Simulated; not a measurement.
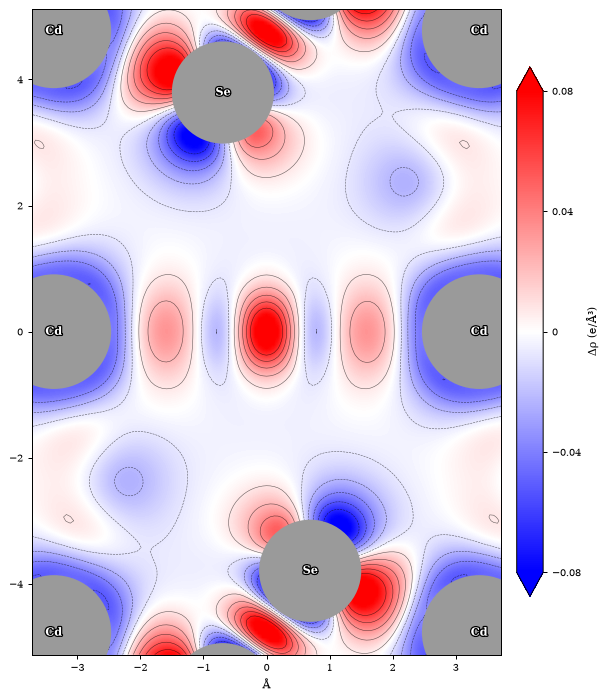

*CdSe₂. Density of the crystal less the sum of free-atom densities: a map on the (011) plane of the conventional cell, with grey discs over the atomic cores. Cores are masked to 0.9 Å (Cd) and 0.8 Å (Se).*

Space group Pa-3. The cell comes from a database of computed structures, not from a measurement.

These are results of DFT PBE, scalar-relativistic, plane waves, PAW, not measurements.

In a PAW calculation such maps are meaningful between the atoms, not at the nuclei.

Input

```
crystal:
  lattice:
    - [6.746917, 0.0, 0.0]
    - [0.0, 6.746917, 0.0]
    - [0.0, 0.0, 6.746917]
  atoms:
    - { symbol: Cd, position: [0.5, 0.5, 0.0] }
    - { symbol: Cd, position: [0.5, 0.0, 0.5] }
    - { symbol: Cd, position: [0.0, 0.5, 0.5] }
    - { symbol: Cd, position: [0.0, 0.0, 0.0] }
    - { symbol: Se, position: [0.102522, 0.897478, 0.397478] }
    - { symbol: Se, position: [0.897478, 0.397478, 0.102522] }
    - { symbol: Se, position: [0.397478, 0.102522, 0.897478] }
    - { symbol: Se, position: [0.602522, 0.602522, 0.602522] }
    - { symbol: Se, position: [0.897478, 0.102522, 0.602522] }
    - { symbol: Se, position: [0.102522, 0.602522, 0.897478] }
    - { symbol: Se, position: [0.602522, 0.897478, 0.102522] }
    - { symbol: Se, position: [0.397478, 0.397478, 0.397478] }
basis:
  ecutwfc: 420
  fft_grid_basis: typed
kpoints:
  mp_grid: { grid: [6, 6, 6] }
hamiltonian:
  xc: pbe
  pseudopotentials: { kind: paw }
scf:
  occupations: { method: gaussian, width: 0.05 }
output:
  forces: true
  stress: true
  eigenvalues: true
  bader: true
  write_density: true
  volumetric_format: npy
  elf: true
```

Command:

```sh
dft run input.yaml --threads 1 --pin off --max-ram 3072MiB --backend cpu --events-out ev --progress --plain --runs-dir out
```

The picture shows the conventional cell (a = 6.75 Å, b = 6.75 Å, c = 6.75 Å, α = 90.00°, β = 90.00°, γ = 90.00°).

### What does the deformation density say about the bonding?

Se–Se (2.40 Å): Δρ is +0.1 e/Å³ at the midpoint, where it peaks: charge gathers in the bond, as in covalent bonding. Cd–Se (2.85 Å): Δρ is +0.04 e/Å³ at the midpoint. Over the whole cell, outside the masked cores, the largest gain, 0.1 e/Å³, lies 1.2 Å from a selenium nucleus, and the largest loss lies at the edge of the masked core of Se. In all about 0.21 e an atom is rearranged against the free atoms. Bader charges: Cd +0.77 and Se −0.38 e.

### Does the calculation give a gap?

It is gapped, with a Kohn–Sham gap of 0.59 eV at the computed k-points.

The run behind this (12 atoms in its input) took 2.9 min of wall time on one thread of Arm Neoverse V1, with a peak memory of 0.92 GiB. The host was shared, so the time is rough. The program was a development build.
